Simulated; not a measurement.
Geometry relaxation of Ta6MoN8 (part 1 of 2)

System: Ta6MoN8 (defect cell, 15 atoms in the cell).
Method: DFT PBE, scalar-relativistic, plane waves, PAW, no spin polarisation.

The structure derives from an entry of the Crystallography Open Database. It belongs to a series of runs on one base structure; here: Mo after trading places with the vacancy, charge +0, atoms relaxed. Figures and captions count atoms from 1; the log counts them from 0 in places.

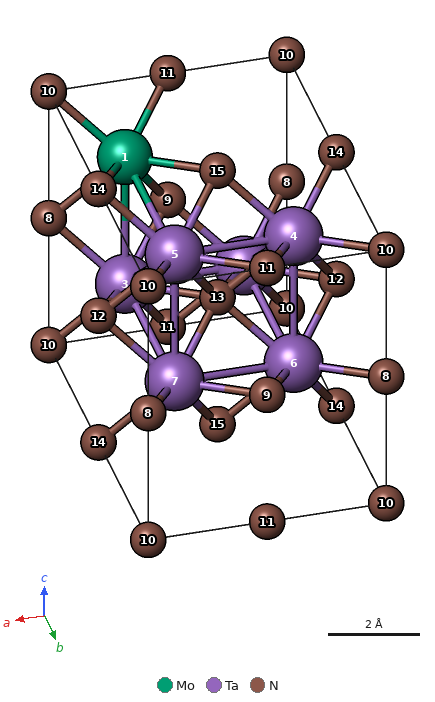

Figure 1. The structure as given in the input (ball-and-stick view of the cell of the calculation, seen at an oblique angle; atoms are numbered from 1 in the order of the input). Near neighbours in the crystal (not all of them lie inside the picture): Mo has 6 N at 2.24 Å and 6 Ta at 2.95 Å; Ta has 6 N at 2.24 Å and 6 Ta at 2.90 to 2.95 Å; Ta has 2 Mo at 2.95 Å, 6 N at 2.24 Å and 6 Ta at 2.90 to 2.95 Å; N has 1 Mo at 2.24 Å and 4 Ta at 2.24 Å; N has 6 Ta at 2.24 Å.

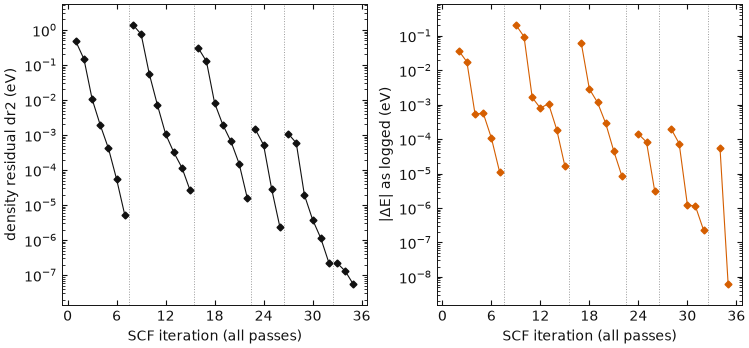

Figure 2. Convergence of the self-consistent field: density residual dr2 and size of the energy change against the SCF iteration. The dotted lines part the SCF passes of the relaxation: geometry steps, rejected trials and re-solves on a re-selected basis. The 6 passes take 3 to 8 iterations each, 35 in all.

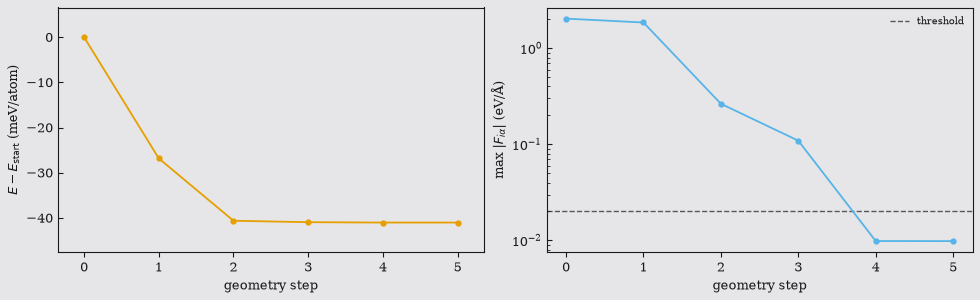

Figure 3. Progress of the relaxation, step by step (the first geometry is step 0 here and step 1 in the log).

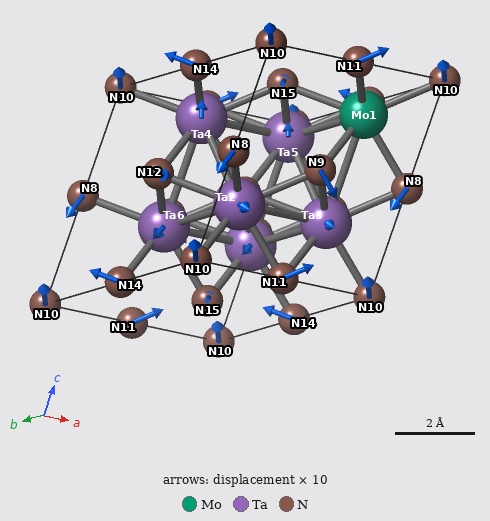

Figure 4. The starting structure with the displacements as blue arrows, magnified 10 times (ball-and-stick view of the cell of the calculation, seen at an oblique angle). The largest moves, 0.088 Å, are those of N8, N9, N10, N11, N14 and N15. Largest moves by element: N 0.088 Å, Ta 0.050 Å. Mo stays in place. The cell stays as it was. Among the contacts that change: Ta2–Ta4 2.950 → 2.863 Å, Ta3–N10 2.236 → 2.160 Å, Ta3–Ta5 2.950 → 2.884 Å, Ta3–N12 2.236 → 2.295 Å. Among the angles that change: Ta4–N15–Ta6 82.5° → 79.9°, Ta2–N13–Ta4 82.5° → 85.1°. The energy falls by 41.0 meV per atom in 5 geometry steps. The largest force component goes from 2 to 0.0098 eV/Å. (Atoms are counted from 1 in the order of the input.)

These pictures come from the run below.

Input file
```yaml
crystal:
  lattice:
    - [0.0, 0.0, 5.7955432028]
    - [-2.9501846797, -5.1098697569, 0.0]
    - [5.9003693593, 0.0, 0.0]
  atoms:
    - { symbol: Mo, position: [-0.25, 0.1666666667, 0.8333333333] }
    - { symbol: Ta, position: [0.25, 0.1666666667, 0.3333333333] }
    - { symbol: Ta, position: [0.75, 0.1666666667, 0.3333333333] }
    - { symbol: Ta, position: [0.25, 0.6666666667, 0.8333333333] }
    - { symbol: Ta, position: [0.75, 0.6666666667, 0.8333333333] }
    - { symbol: Ta, position: [0.25, 0.6666666667, 0.3333333333] }
    - { symbol: Ta, position: [0.75, 0.6666666667, 0.3333333333] }
    - { symbol: "N", position: [0.0, 0.0, 0.5] }
    - { symbol: "N", position: [0.5, 0.0, 0.5] }
    - { symbol: "N", position: [0.0, 0.0, 0.0] }
    - { symbol: "N", position: [0.5, 0.0, 0.0] }
    - { symbol: "N", position: [0.0, 0.5, 0.5] }
    - { symbol: "N", position: [0.5, 0.5, 0.5] }
    - { symbol: "N", position: [0.0, 0.5, 0.0] }
    - { symbol: "N", position: [0.5, 0.5, 0.0] }
basis:
  ecutwfc: 420
  xc_grid: 2
kpoints:
  mp_grid: { grid: [4, 5, 5], shift: [0.5, 0.0, 0.0] }
hamiltonian:
  xc: pbe
scf:
  occupations: { method: gaussian, width: 0.1 }
output:
  forces: true
  stress: false
  eigenvalues: true
relax:
  adjacent_minimum: "off"
  f_tol: 0.02
  max_steps: 60
```

Command:
```bash
dft run input.yaml --threads 4 --pin off --max-ram 8192MiB --backend cpu --events-out ev --progress --plain --runs-dir out
```

Output
```
Engine: dft, x86_64-unknown-linux-gnu
Pseudopotentials: kind: paw
Pseudopotential: Mo, paw, valence charge 14, recommended cutoff 420 eV (normal), Mo.paw
Pseudopotential: Ta, paw, valence charge 13, recommended cutoff 420 eV (normal), Ta.paw
Pseudopotential: N, paw, valence charge 5, recommended cutoff 420 eV (normal), N.paw
Functional definition: PBE
  parameter kappa = 0.804
  parameter beta = 0.06672455060314922
  exchange = pbe_x(kappa = kappa, mu = beta*pi^2/3)
  correlation = pbe_c(beta = beta)
Crystal: 15 atoms, lattice volume = 174.736 Å³
Basis set: ecut = 420 eV, 3379 PW (Γ), exchange–correlation on 80×80×80 points (8 copies of the dense FFT grid, shifted against one another)
Bands: 81, of which v1, the nominal top of the filled ones, is band 66 counted from 1 (65 counted from 0)
Symmetry: 12 space group operations
Space group: P-6m2 (ITA 187), of the structure as read, at distance tolerance 5.6e-5 Å
k-points: 10 of 100 (time reversal used)
Non-local potential: Mo, projectors of the file, l = 0: 3, l = 1: 2, l = 2: 2, l = 3: 1
Non-local potential: Ta, projectors of the file, l = 0: 3, l = 1: 2, l = 2: 2, l = 3: 1
Non-local potential: N, projectors of the file, l = 0: 2, l = 1: 2, l = 2: 1
PAW form: soft (Blöchl's): semilocal exchange-correlation on the pseudo side does not see the compensation charge
PAW one-centre angular grid: Mo, 590 points (default); XC on 64 Gauss nodes
PAW one-centre angular grid: Ta, 590 points (default); XC on 64 Gauss nodes
PAW one-centre angular grid: N, 110 points (default); XC on 64 Gauss nodes
Initial density: superposition of atomic densities (neutral atoms: chi_scale 0, normalization atom), corrected by the library's trained network
Initial wavefunctions: pseudopotential atomic-orbital guess
Functional: x = pbe(κ = 0.804, μ = 0.2195149727645171), c = pbe(β = 0.06672455060314922)
SCF iter   1: F=—  HF=-67634.235888 eV  |F-HF|=—  |Δ(HF+E_count)|=         —  Δρ=1.08e-2  dr2=4.74e-1  ethr=1.77e-3  ⟨swp⟩=6.2  Hψ=3241  notcnv=0  defer=7
preconditioner: auto → LDOS  [metal: Δε(μ)=0.045 eV  Ē_g=8.924 eV  σ=0.100 eV  W_gap=0.25  n_scr=58 (ndim 8)  ℏωp=24.5 eV  f_vac=0.011  D(μ)=8.11/eV (n_scr^D=70)  β→1.0]
SCF iter   2: F=—  HF=-67634.198782 eV  |F-HF|=—  |Δ(HF+E_count)|=   3.71e-2  Δρ=6.04e-3  dr2=1.47e-1  ethr=3.59e-4  ⟨swp⟩=2.6  Hψ=1316  notcnv=0  defer=86
SCF iter   3: F=—  HF=-67634.181280 eV  |F-HF|=—  |Δ(HF+E_count)|=   1.75e-2  Δρ=1.74e-3  dr2=1.06e-2  ethr=1.11e-4  ⟨swp⟩=2.0  Hψ=1204  notcnv=0  defer=86
SCF iter   4: F=—  HF=-67634.180749 eV  |F-HF|=—  |Δ(HF+E_count)|=   5.31e-4  Δρ=8.08e-4  dr2=1.91e-3  ethr=8.00e-6  ⟨swp⟩=2.0  Hψ=1171  notcnv=0  defer=86
SCF iter   5: F=—  HF=-67634.181317 eV  |F-HF|=—  |Δ(HF+E_count)|=   5.68e-4  Δρ=4.03e-4  dr2=4.14e-4  ethr=1.45e-6  ⟨swp⟩=2.0  Hψ=1152  notcnv=0  defer=65
SCF iter   6: F=—  HF=-67634.181425 eV  |F-HF|=—  |Δ(HF+E_count)|=   1.08e-4  Δρ=1.69e-4  dr2=5.44e-5  ethr=3.14e-7  ⟨swp⟩=2.0  Hψ=1107  notcnv=0  defer=65
SCF iter   7: F=-67634.181438 eV  HF=-67634.181436 eV  |F-HF|=1.55e-6  |Δ(HF+E_count)|=   1.13e-5  Δρ=5.91e-5  dr2=5.20e-6  ethr=7.58e-9  ⟨swp⟩=13.9  Hψ=4058  notcnv=0
SCF 1 converged in 7 iterations: F = -67634.181438 eV  dr2 = 5.20e-6
  greatest PAW one-centre occupation: 0.999 electrons in one spin orbital (limit 2), on the Ta atom at site 6 (counted from 0), in its partial waves of l = 0
relax step   1: F+E_penalty+E_count = -67634.18143774 eV  Δ(F+E_penalty+E_count) = +0.000e0 eV  max|allowed force component| = 2.033e0 eV/Å  Δτ_max = 0.0000 Å  (7 SCF iters, dr2 threshold 1.00e-5 eV, accepted)
Initial density: handed on by an earlier stage of this run
Initial wavefunctions: those handed on with the density
iter 1 solved again at ethr=1.02e-3 eV; its pass at ethr=3.10e-3 eV (dr2=1.35e0 eV) is discarded
SCF iter   1: F=—  HF=-67634.885167 eV  |F-HF|=—  |Δ(HF+E_count)|=         —  Δρ=2.11e-2  dr2=1.40e0  ethr=1.02e-3  ⟨swp⟩=1.0  Hψ=2894  notcnv=0  defer=88
preconditioner: auto → LDOS  [metal: Δε(μ)=0.065 eV  Ē_g=9.068 eV  σ=0.100 eV  W_gap=0.35  n_scr=58 (ndim 8)  ℏωp=24.5 eV  f_vac=0.017  D(μ)=10.51/eV (n_scr^D=108)  β→1.0]
SCF iter   2: F=—  HF=-67634.677518 eV  |F-HF|=—  |Δ(HF+E_count)|=   2.08e-1  Δρ=1.76e-2  dr2=7.59e-1  ethr=1.02e-3  ⟨swp⟩=3.0  Hψ=1390  notcnv=0  defer=88
SCF iter   3: F=—  HF=-67634.583400 eV  |F-HF|=—  |Δ(HF+E_count)|=   9.41e-2  Δρ=5.10e-3  dr2=5.56e-2  ethr=5.75e-4  ⟨swp⟩=2.4  Hψ=1316  notcnv=0  defer=91
SCF iter   4: F=—  HF=-67634.581785 eV  |F-HF|=—  |Δ(HF+E_count)|=   1.62e-3  Δρ=2.12e-3  dr2=7.13e-3  ethr=4.21e-5  ⟨swp⟩=2.0  Hψ=1096  notcnv=0  defer=91
SCF iter   5: F=—  HF=-67634.582578 eV  |F-HF|=—  |Δ(HF+E_count)|=   7.93e-4  Δρ=9.84e-4  dr2=1.07e-3  ethr=5.41e-6  ⟨swp⟩=2.0  Hψ=1238  notcnv=0  defer=91
SCF iter   6: F=—  HF=-67634.583646 eV  |F-HF|=—  |Δ(HF+E_count)|=   1.07e-3  Δρ=3.95e-4  dr2=3.20e-4  ethr=8.12e-7  ⟨swp⟩=2.0  Hψ=1098  notcnv=0  defer=91
SCF iter   7: F=—  HF=-67634.583837 eV  |F-HF|=—  |Δ(HF+E_count)|=   1.90e-4  Δρ=1.80e-4  dr2=1.17e-4  ethr=2.42e-7  ⟨swp⟩=2.0  Hψ=1034  notcnv=0  defer=91
SCF iter   8: F=-67634.583833 eV  HF=-67634.583853 eV  |F-HF|=2.04e-5  |Δ(HF+E_count)|=   1.66e-5  Δρ=7.68e-5  dr2=2.62e-5  ethr=7.58e-8  ⟨swp⟩=14.7  Hψ=4194  notcnv=0
SCF 2 converged in 8 iterations: F = -67634.583833 eV  dr2 = 2.62e-5
relax step   2: F+E_penalty+E_count = -67634.58383284 eV  Δ(F+E_penalty+E_count) = -4.024e-1 eV  max|allowed force component| = 1.853e0 eV/Å  Δτ_max = 0.1134 Å  (8 SCF iters, dr2 threshold 1.00e-4 eV, accepted)
SCF iter   1: F=—  HF=-67634.855656 eV  |F-HF|=—  |Δ(HF+E_count)|=         —  Δρ=9.27e-3  dr2=3.04e-1  ethr=1.28e-3  ⟨swp⟩=4.0  Hψ=1614  notcnv=0  defer=88
preconditioner: auto → LDOS  [metal: Δε(μ)=0.049 eV  Ē_g=9.017 eV  σ=0.100 eV  W_gap=0.26  n_scr=58 (ndim 8)  ℏωp=24.5 eV  f_vac=0.016  D(μ)=9.91/eV (n_scr^D=82)  β→1.0]
SCF iter   2: F=—  HF=-67634.792255 eV  |F-HF|=—  |Δ(HF+E_count)|=   6.34e-2  Δρ=7.13e-3  dr2=1.27e-1  ethr=2.31e-4  ⟨swp⟩=2.2  Hψ=1582  notcnv=0  defer=88
SCF iter   3: F=—  HF=-67634.789395 eV  |F-HF|=—  |Δ(HF+E_count)|=   2.86e-3  Δρ=2.00e-3  dr2=8.22e-3  ethr=9.62e-5  ⟨swp⟩=2.0  Hψ=1326  notcnv=0  defer=88
SCF iter   4: F=—  HF=-67634.790553 eV  |F-HF|=—  |Δ(HF+E_count)|=   1.16e-3  Δρ=9.24e-4  dr2=1.98e-3  ethr=6.23e-6  ⟨swp⟩=2.0  Hψ=1100  notcnv=0  defer=88
SCF iter   5: F=—  HF=-67634.790841 eV  |F-HF|=—  |Δ(HF+E_count)|=   2.88e-4  Δρ=4.57e-4  dr2=6.57e-4  ethr=1.50e-6  ⟨swp⟩=2.0  Hψ=1102  notcnv=0  defer=88
SCF iter   6: F=—  HF=-67634.790886 eV  |F-HF|=—  |Δ(HF+E_count)|=   4.43e-5  Δρ=2.20e-4  dr2=1.53e-4  ethr=4.98e-7  ⟨swp⟩=2.0  Hψ=1049  notcnv=0  defer=88
SCF iter   7: F=-67634.790885 eV  HF=-67634.790894 eV  |F-HF|=9.14e-6  |Δ(HF+E_count)|=   8.25e-6  Δρ=8.08e-5  dr2=1.59e-5  ethr=7.58e-8  ⟨swp⟩=13.3  Hψ=4218  notcnv=0
SCF 3 converged in 7 iterations: F = -67634.790885 eV  dr2 = 1.59e-5
relax step   3: F+E_penalty+E_count = -67634.79088473 eV  Δ(F+E_penalty+E_count) = -2.071e-1 eV  max|allowed force component| = 2.641e-1 eV/Å  Δτ_max = 0.0579 Å  (7 SCF iters, dr2 threshold 1.00e-4 eV, accepted)
SCF iter   1: F=—  HF=-67634.795850 eV  |F-HF|=—  |Δ(HF+E_count)|=         —  Δρ=7.56e-4  dr2=1.44e-3  ethr=4.54e-5  ⟨swp⟩=2.0  Hψ=1261  notcnv=0  defer=5
preconditioner: auto → LDOS  [metal: Δε(μ)=0.021 eV  Ē_g=9.019 eV  σ=0.100 eV  W_gap=0.12  n_scr=58 (ndim 8)  ℏωp=24.5 eV  f_vac=0.016  D(μ)=10.58/eV (n_scr^D=108)  β→1.0]
SCF iter   2: F=—  HF=-67634.795709 eV  |F-HF|=—  |Δ(HF+E_count)|=   1.41e-4  Δρ=4.61e-4  dr2=5.20e-4  ethr=1.09e-6  ⟨swp⟩=2.2  Hψ=1345  notcnv=0  defer=7
SCF iter   3: F=—  HF=-67634.795627 eV  |F-HF|=—  |Δ(HF+E_count)|=   8.22e-5  Δρ=9.60e-5  dr2=2.79e-5  ethr=3.94e-7  ⟨swp⟩=2.0  Hψ=1254  notcnv=0  defer=7
SCF iter   4: F=-67634.795623 eV  HF=-67634.795624 eV  |F-HF|=7.05e-7  |Δ(HF+E_count)|=   3.15e-6  Δρ=3.62e-5  dr2=2.34e-6  ethr=3.30e-9  ⟨swp⟩=12.4  Hψ=4137  notcnv=0
SCF 4 converged in 4 iterations: F = -67634.795623 eV  dr2 = 2.34e-6
relax step   4: F+E_penalty+E_count = -67634.79562328 eV  Δ(F+E_penalty+E_count) = -4.739e-3 eV  max|allowed force component| = 1.091e-1 eV/Å  Δτ_max = 0.0102 Å  (4 SCF iters, dr2 threshold 4.36e-6 eV, accepted)
SCF iter   1: F=—  HF=-67634.797139 eV  |F-HF|=—  |Δ(HF+E_count)|=         —  Δρ=5.57e-4  dr2=1.10e-3  ethr=5.17e-6  ⟨swp⟩=2.1  Hψ=1407  notcnv=0
preconditioner: auto → LDOS  [metal: Δε(μ)=0.026 eV  Ē_g=9.021 eV  σ=0.100 eV  W_gap=0.14  n_scr=58 (ndim 8)  ℏωp=24.5 eV  f_vac=0.016  D(μ)=10.55/eV (n_scr^D=108)  β→1.0]
SCF iter   2: F=—  HF=-67634.796938 eV  |F-HF|=—  |Δ(HF+E_count)|=   2.02e-4  Δρ=4.47e-4  dr2=5.94e-4  ethr=8.30e-7  ⟨swp⟩=2.1  Hψ=1483  notcnv=0
SCF iter   3: F=—  HF=-67634.796863 eV  |F-HF|=—  |Δ(HF+E_count)|=   7.43e-5  Δρ=1.04e-4  dr2=1.93e-5  ethr=4.50e-7  ⟨swp⟩=2.0  Hψ=1255  notcnv=0
SCF iter   4: F=—  HF=-67634.796865 eV  |F-HF|=—  |Δ(HF+E_count)|=   1.26e-6  Δρ=4.60e-5  dr2=3.85e-6  ethr=1.46e-8  ⟨swp⟩=2.3  Hψ=1206  notcnv=0
SCF iter   5: F=—  HF=-67634.796866 eV  |F-HF|=—  |Δ(HF+E_count)|=   1.11e-6  Δρ=2.32e-5  dr2=1.14e-6  ethr=2.91e-9  ⟨swp⟩=2.0  Hψ=1215  notcnv=0
SCF iter   6: F=-67634.796866 eV  HF=-67634.796866 eV  |F-HF|=1.09e-7  |Δ(HF+E_count)|=   2.24e-7  Δρ=9.21e-6  dr2=2.24e-7  ethr=5.63e-10  ⟨swp⟩=10.9  Hψ=3470  notcnv=0
SCF 5 converged in 6 iterations: F = -67634.796866 eV  dr2 = 2.24e-7
  greatest PAW one-centre occupation: 0.999 electrons in one spin orbital (limit 2), on the Ta atom at site 4 (counted from 0), in its partial waves of l = 0
relax step   5: F+E_penalty+E_count = -67634.79686582 eV  Δ(F+E_penalty+E_count) = -1.243e-3 eV  max|allowed force component| = 9.837e-3 eV/Å  Δτ_max = 0.0072 Å  (6 SCF iters, dr2 threshold 7.43e-7 eV, accepted)
iter 1 solved again at ethr=1.68e-10 eV; its pass at ethr=3.10e-3 eV (dr2=2.21e-7 eV) is discarded
SCF iter   1: F=—  HF=-67634.796810 eV  |F-HF|=—  |Δ(HF+E_count)|=         —  Δρ=9.23e-6  dr2=2.22e-7  ethr=1.68e-10  ⟨swp⟩=1.0  Hψ=1960  notcnv=0
preconditioner: auto → LDOS  [metal: Δε(μ)=0.027 eV  Ē_g=9.022 eV  σ=0.100 eV  W_gap=0.15  n_scr=58 (ndim 8)  ℏωp=24.5 eV  f_vac=0.016  D(μ)=10.57/eV (n_scr^D=108)  β→1.0]
SCF iter   2: F=—  HF=-67634.796866 eV  |F-HF|=—  |Δ(HF+E_count)|=   5.64e-5  Δρ=6.29e-6  dr2=1.30e-7  ethr=1.68e-10  ⟨swp⟩=2.0  Hψ=1100  notcnv=0
SCF iter   3: F=-67634.796866 eV  HF=-67634.796866 eV  |F-HF|=3.77e-8  |Δ(HF+E_count)|=   6.04e-9  Δρ=4.65e-6  dr2=5.42e-8  ethr=7.58e-11  ⟨swp⟩=4.0  Hψ=2466  notcnv=0
SCF 6 converged in 3 iterations: F = -67634.796866 eV  dr2 = 5.42e-8
relax step   6: F+E_penalty+E_count = -67634.79686592 eV  Δ(F+E_penalty+E_count) = -1.009e-7 eV  max|allowed force component| = 9.822e-3 eV/Å  Δτ_max = 0.0000 Å  (3 SCF iters, accepted)
SCF converged after 3 iterations
Free energy (F): -67634.796866 eV
Harris-Foulkes:  -67634.796866 eV  (|F-HF|=3.77e-8)
Internal energy: -67634.744016 eV  (E = F + TS)
E sigma→0 (E₀):  -67634.770441 eV
Entropy (-TS):   -0.052850 eV (-3.523 meV/atom)
Fermi energy:    17.156998 eV
```

Timing: a run of the PBE relaxation behind this (15 atoms in its input) took 20 s (wall time) on 4 threads of Intel Xeon at 2.6 GHz (Ice Lake), with a peak memory of 0.7 GiB. The host was shared with other jobs. The program was a development build.
